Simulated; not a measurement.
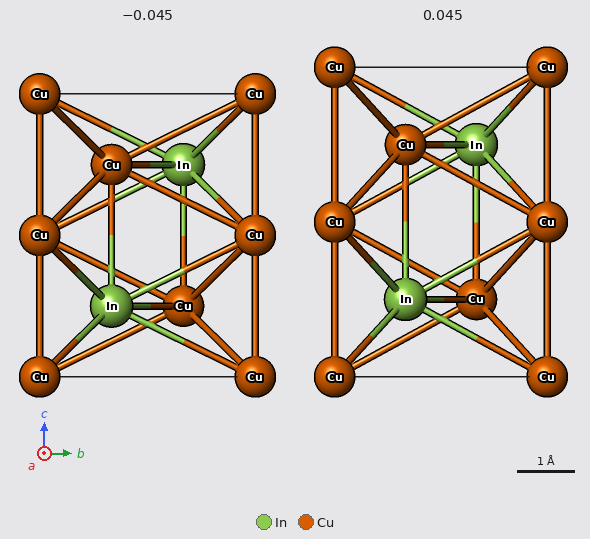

Solid InCu$_{2}$ (set up in P6_3/mmc), under uniaxial strain along c (a, b relaxed, atoms fixed by symmetry), with energies (extrapolated to zero smearing) counted from the relaxed crystal, which is the row at zero. The picture shows the first and the last member. A ball-and-stick model of the cell of the calculation, seen along the a axis.

Computed with an electronic-structure code: DFT PBEsol, scalar-relativistic, plane waves, PAW. (plane-wave cutoff 420 eV; k-point mesh 12 × 12 × 8; occupations gaussian; smearing width 0.1 eV; no spin polarisation; force threshold 0.008 eV/Å)

| strain | energy (meV/atom) | a (Å) | c (Å) |
| --- | --- | --- | --- |
| −0.045 | 28.72 | 4.419 | 5.020 |
| −0.03 | ? | ? | ? |
| −0.015 | 2.81 | 4.401 | 5.178 |
| 0.0 | 0.00 | 4.393 | 5.257 |
| 0.015 | 2.39 | 4.381 | 5.336 |
| 0.03 | 7.69 | 4.366 | 5.414 |
| 0.045 | 15.73 | 4.356 | 5.493 |

Fill in the missing row.

A parabola through three neighbouring rows (−0.045, −0.015, 0.0) gives, with Lagrange weights, (0.3333)(28.72) + (1.0000)(2.81) + (−0.3333)(0.00) = 12.38 meV/atom. The calculation gives 12.02 meV/atom (a = 4.410 Å, c = 5.099 Å). The estimate is 0.36 meV/atom too high. From the first member to the last: Cu–In 2.510 → 2.747 Å, Cu–Cu 2.510 → 2.747 Å, Cu–In 2.551 → 2.515 Å.

The whole series:

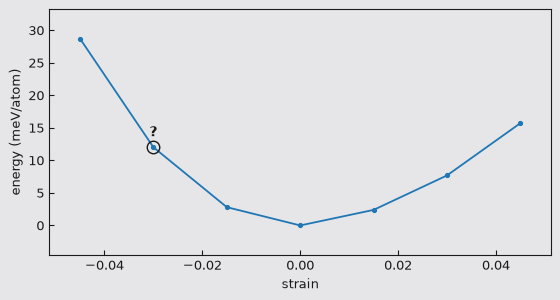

Whether another phase lies lower wasn't checked.

Wall time of the runs with 6 atoms in the input, where recorded: PBEsol single point, 26 s; PBEsol cell relaxation (6 runs), 3.3 to 4.5 min each. They ran on one thread of Arm Neoverse V2. Launch command: `dft run input.yaml --threads 1 --pin off --max-ram 2560MiB --backend cpu --events-out ev --progress --plain --runs-dir out`. Each time covers all that its run computed. The hosts were shared with other jobs. The program was a development build.
